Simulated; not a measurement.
System: a (211) slab cut from InAs (F-43m), ended by InAs planes, 18 atoms in the cell. Starting structure of the relaxation:

```
In As
1.0
     4.30449    0.00000    0.00000
     0.00000   10.54380    0.00000
     0.00000    0.00000   24.94079
In As
9 9
Direct
  0.50000 0.66667 0.30071
  0.00000 0.33333 0.35053
  0.50000 0.00000 0.40036
  0.00000 0.66667 0.45018
  0.50000 0.33333 0.50000
  0.00000 0.00000 0.54982
  0.50000 0.66667 0.59964
  0.00000 0.33333 0.64947
  0.50000 0.00000 0.69929
  0.50000 0.41667 0.30071
  0.00000 0.08333 0.35053
  0.50000 0.75000 0.40036
  0.00000 0.41667 0.45018
  0.50000 0.08333 0.50000
  0.00000 0.75000 0.54982
  0.50000 0.41667 0.59964
  0.00000 0.08333 0.64947
  0.50000 0.75000 0.69929
```

Level of theory: DFT PBEsol, scalar-relativistic, plane waves, PAW, no spin polarisation, 8×4×1 k mesh, 420 eV cutoff.

What does the potential across the slab give for the work function?

The work function is 4.07 eV at the right face and 4.35 eV at the left. The vacuum levels differ by 0.28 eV, so the slab carries a dipole along its normal. The outermost atoms are 10.7 Å apart, which leaves 14.2 Å of vacuum in a cell 24.9 Å high.

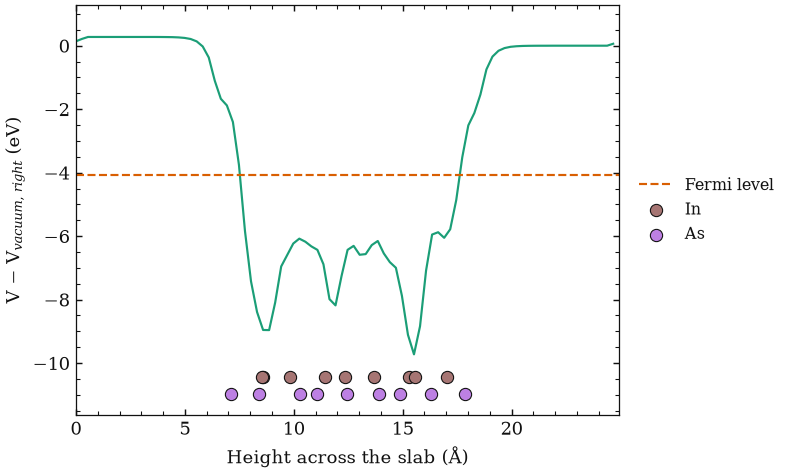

Plane-averaged electrostatic potential energy of an electron across the slab; circles at the bottom mark the heights of the atoms (positions after relaxation).

The PBEsol relaxation behind this (18 atoms in its input) took 30 min of wall time on 2 threads of Intel Xeon Platinum 8259CL (Skylake/Cascade Lake), with a peak memory of 3.2 GiB. Launch command: `dft run input.yaml --threads 2 --pin off --max-ram 5120MiB --backend cpu --events-out ev --progress --plain --runs-dir out`. The host was shared, so the time is rough. The program was a development build.
